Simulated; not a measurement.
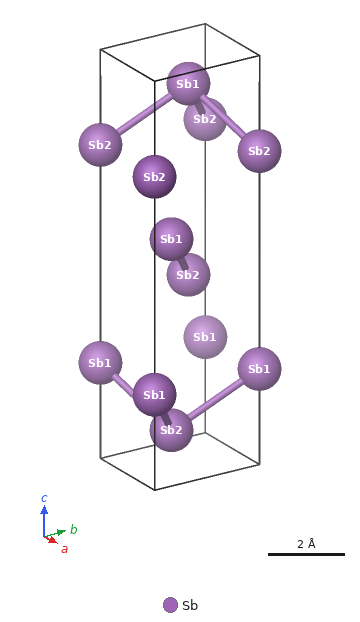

Fig. 1: The input geometry (ball-and-stick view of the cell 3 times as large as that of the calculation, set on its symmetry axes, seen slightly off an axis; atoms are numbered from 1 in the order of the input).

# Band-structure calculation of Sb

Sb (2 atoms in the cell), computed with DFT, LDA, all-electron LAPW, scalar-relativistic, no spin polarisation.

The structure derives from an entry of the Crystallography Open Database. It belongs to a series of runs on one base structure; here: zz strain of -1 %. Figures and captions count atoms from 1; the log counts them from 0 in places.

### What the program printed
```
LAPW: plane waves up to 8.128 Å⁻¹, error target 5.0e-4 eV per atom; small_component_spin mean_spin; Sb in spheres of 1.448 Å, 23 of its electrons in bands, Dirac shells [] (how accurate: hamiltonian.pseudopotentials.lapw.basis_error, Limitations)
Engine: dft, aarch64-unknown-linux-gnu
Pseudopotentials: kind: all_electron
Pseudopotential: Sb, LAPW, valence charge 23, lapw/all_electron/scalar/gaussian/Sb, Koelling and Harmon's equation, gaussian nucleus
Functional definition: SPW92
  exchange = slater_x
  correlation = pw_c
Crystal: 2 atoms, lattice volume = 59.386 Å³
Basis set: ecut = 251.68927034611397 eV, 549 PW (Γ), exchange–correlation at level 2
Bands: 28, of which v1, the nominal top of the filled ones, is band 23 counted from 1 (22 counted from 0)
Symmetry: 12 space group operations
Space group: R-3m (ITA 166), of the structure as read, at distance tolerance 3.9e-5 Å
k-points: 189 of 1728
Non-local potential: Sb, projectors of the file, none
Initial density: superposition of atomic densities (chi_scale 0.1, normalization cell)
Initial wavefunctions: plane waves of lowest kinetic energy (no species holds an atomic orbital)
Functional: x = slater, c = lda
iter 1 solved again at ethr=1.72e-4 eV; its pass at ethr=1.00e-1 eV (dr2=7.90e-2 eV) is discarded
SCF iter   1: F=—  HF=-352439.400367 eV  |F-HF|=—  |Δ(HF+E_count)|=         —  Δρ=1.27e-2  dr2=8.00e-2  ethr=1.72e-4  ⟨swp⟩=3.0  Hψ=35079  notcnv=0
preconditioner: auto → none  [insulator: Δε(μ)=0.174 eV  Ē_g=9.582 eV  σ=0.030 eV  W_gap=0.74  n_scr=14 (ndim 8)  ℏωp=15.2 eV  f_vac=0.015  D(μ)=0.10/eV (n_scr^D=0)  ε∞_Penn≈3.5]
SCF iter   2: F=—  HF=-352439.379672 eV  |F-HF|=—  |Δ(HF+E_count)|=   2.07e-2  Δρ=5.91e-3  dr2=1.77e-2  ethr=1.72e-4  ⟨swp⟩=2.0  Hψ=15612  notcnv=0
iter 3 solved again at ethr=4.10e-7 eV; its pass at ethr=3.85e-5 eV (dr2=1.89e-4 eV) is discarded
SCF iter   3: F=—  HF=-352439.376063 eV  |F-HF|=—  |Δ(HF+E_count)|=   3.61e-3  Δρ=4.80e-4  dr2=1.89e-4  ethr=4.10e-7  ⟨swp⟩=2.0  Hψ=26833  notcnv=0  defer=1
SCF iter   4: F=—  HF=-352439.375615 eV  |F-HF|=—  |Δ(HF+E_count)|=         —  Δρ=1.01e-4  dr2=4.50e-6  ethr=4.10e-7  ⟨swp⟩=2.2  Hψ=15630  notcnv=0
the basis was enlarged: its passes take 134.3 KiB over the memory plan, 1 of 1 planned eigensolver slots
SCF iter   5: F=—  HF=-352439.375612 eV  |F-HF|=—  |Δ(HF+E_count)|=   2.45e-6  Δρ=4.00e-5  dr2=1.67e-6  ethr=9.77e-9  ⟨swp⟩=2.7  Hψ=15734  notcnv=0
SCF iter   6: F=-352439.375611 eV  HF=-352439.375611 eV  |F-HF|=9.84e-9  |Δ(HF+E_count)|=   1.21e-6  Δρ=5.57e-6  dr2=1.73e-8  ethr=3.62e-9  ⟨swp⟩=2.2  Hψ=15630  notcnv=0
SCF 1 converged in 6 iterations: F = -352439.375611 eV  dr2 = 1.73e-8
NSCF: frozen V_eff on 41 k-points
SCF converged after 6 iterations
Free energy (F): -352439.375611 eV
Harris-Foulkes:  -352439.375611 eV  (|F-HF|=9.84e-9)
Internal energy: -352439.375299 eV  (E = F + TS)
E sigma→0 (E₀):  -352439.375455 eV
Entropy (-TS):   -0.000313 eV (-0.156 meV/atom)
Fermi energy:    12.662956 eV
--- Per-component energies (eV) ---
  E_band       = -1796.677508
  E_kinetic    = 371331.741888
  E_xc         = -8986.822734
  E_electrostatic = -714784.294452  (all electrons and nuclei)
  E_smearing   = -0.000313  (= −TS)
  E_closure    = 0.000000  (closes the sum)
  E_atoms      = -352429.757022  (free atoms, spherical and without spin; not in F)
  Σ components = -352439.375611   (vs F -352439.375611, Δ=0.00e0)
  Basis errors (estimates in eV, not in F): energy 2.0e-4 per atom: plane waves 1.8e-4 (9.9e-5 summed), levels above the bands 9.9e-78, relativity 2.9e-9, radial functions 2.0e-5, core shells 5.1e-9; eigenvalues (radial functions only) 1.9e-7; not estimated: angular momenta, meshes, grids; target (lapw.basis_error) 5.0e-4; muffin-tin radii Sb 1.448 Å
--- Forces (eV/Å), atoms counted from 1 ---
  atom   1  Sb     0.00000000     0.00000000     0.13864513
  atom   2  Sb     0.00000000    -0.00000000    -0.13864513
  max |Σ_I F_I| component: 3.47e-18 eV/Å
--- Stress (GPa, compression-positive) ---
       -0.287896      -0.000000      -0.000000
       -0.000000      -0.287896      -0.000000
       -0.000000      -0.000000      -0.361377
  P = ⅓ Tr σ = -0.3124 GPa (-3.124 kbar)
--- Band table (eV; the first three rows and the last of 189) ---
  k-point 0: bands = ["-131.3063", "-131.3055", "-84.4396", "-84.4396", "-84.4350", "-84.4350", "-84.4226", "-84.4192", "-16.6376", "-16.6376", "-16.5409", "-16.5409", "-16.5167", "-16.4195", "-16.4195", "-16.4163", "-16.3372", "-16.3372", "-0.1841", "7.8268", "10.6902", "10.8438", "10.8438", "14.8086", "15.4180", "15.4180", "17.8451", "17.8451"]
  k-point 1: bands = ["-131.3063", "-131.3055", "-84.4396", "-84.4396", "-84.4351", "-84.4350", "-84.4225", "-84.4192", "-16.6345", "-16.6333", "-16.5394", "-16.5385", "-16.5148", "-16.4215", "-16.4209", "-16.4182", "-16.3415", "-16.3405", "-0.1067", "7.4652", "10.7117", "10.8280", "10.9994", "14.7642", "15.2029", "15.2283", "17.4828", "17.8609"]
  k-point 2: bands = ["-131.3062", "-131.3056", "-84.4396", "-84.4394", "-84.4353", "-84.4350", "-84.4223", "-84.4193", "-16.6258", "-16.6209", "-16.5353", "-16.5313", "-16.5092", "-16.4274", "-16.4270", "-16.4219", "-16.3536", "-16.3497", "0.1248", "6.6212", "10.7154", "10.7917", "11.3310", "14.4780", "14.7065", "14.7375", "17.2702", "17.8908"]
  k-point 188: bands = ["-131.3062", "-131.3056", "-84.4393", "-84.4393", "-84.4353", "-84.4353", "-84.4220", "-84.4197", "-16.5834", "-16.5834", "-16.5204", "-16.5204", "-16.4941", "-16.4368", "-16.4345", "-16.4345", "-16.3963", "-16.3963", "1.4221", "3.5937", "11.3479", "11.3479", "12.1171", "12.7573", "12.7573", "13.7429", "19.7989", "21.7961"]
```

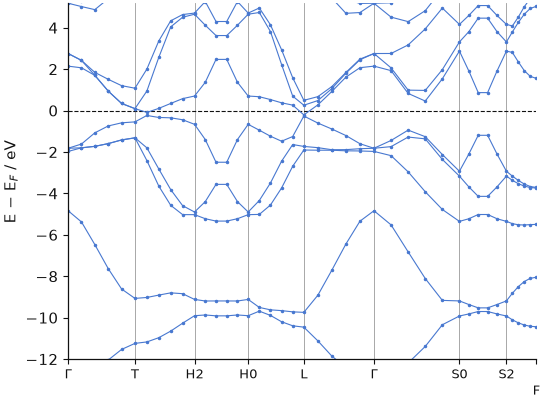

Fig. 2: Band structure along Γ–T–H2–H0–L–Γ–S0–S2–F, with energies from the Fermi level. Bands cross the Fermi level: a metal at this level of theory.

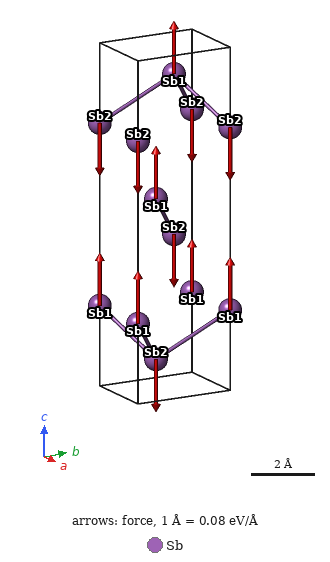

Fig. 3: Forces on the atoms as red arrows (ball-and-stick view of the cell 3 times as large as that of the calculation, set on its symmetry axes, seen slightly off an axis; atoms are numbered from 1 in the order of the input). The largest act on Sb1, Sb2 (0.14 eV/Å). The geometry is not a stationary point of this energy.

The run was set up as follows.

### Input file
```yaml
crystal:
  lattice:
    - [2.150600332, 1.2416496806, 3.70656]
    - [-2.150600332, 1.2416496806, 3.70656]
    - [0.0, -2.4832993611, 3.70656]
  atoms:
    - { symbol: Sb, position: [0.23364, 0.23364, 0.23364] }
    - { symbol: Sb, position: [0.76636, 0.76636, 0.76636] }
kpoints:
  mp_grid: { grid: [12, 12, 12] }
  band_path:
    path:
      - [0.0, 0.0, 0.0]
      - [0.5, 0.5, 0.5]
      - [0.7585224412, 0.2414775588, 0.5]
      - [0.5, -0.2414775588, 0.2414775588]
      - [0.5, 0.0, 0.0]
      - [0.0, 0.0, 0.0]
      - [0.3707387794, -0.3707387794, 0.0]
      - [0.6292612206, 0.0, 0.3707387794]
      - [0.5, 0.0, 0.5]
    npoints: 5
scf:
  occupations: { method: fermi_dirac, width: 0.03 }
hamiltonian:
  xc: lda
  pseudopotentials: { kind: all_electron, lapw: { basis_error: 0.0005 } }
output:
  forces: true
  stress: true
  eigenvalues: true
```

Launched with:
```bash
dft run input.yaml --threads 1 --pin off --max-ram 3072MiB --backend cpu --events-out ev --progress --plain --runs-dir out
```

### Key numbers

```csv
quantity,value
outcome,converged
space group (tolerance 0.01 Å),R-3m (166)
electrons in bands,46
free energy,−352439.3756 eV
Fermi energy,12.663 eV
pressure,−0.31 GPa
electronic character,metal
largest force (length of the vector),0.139 eV/Å
hardware,"1 thread of Arm Neoverse V1, 24 GiB of memory available, shared host"
wall time,58 s
peak memory,0.72 GiB
```
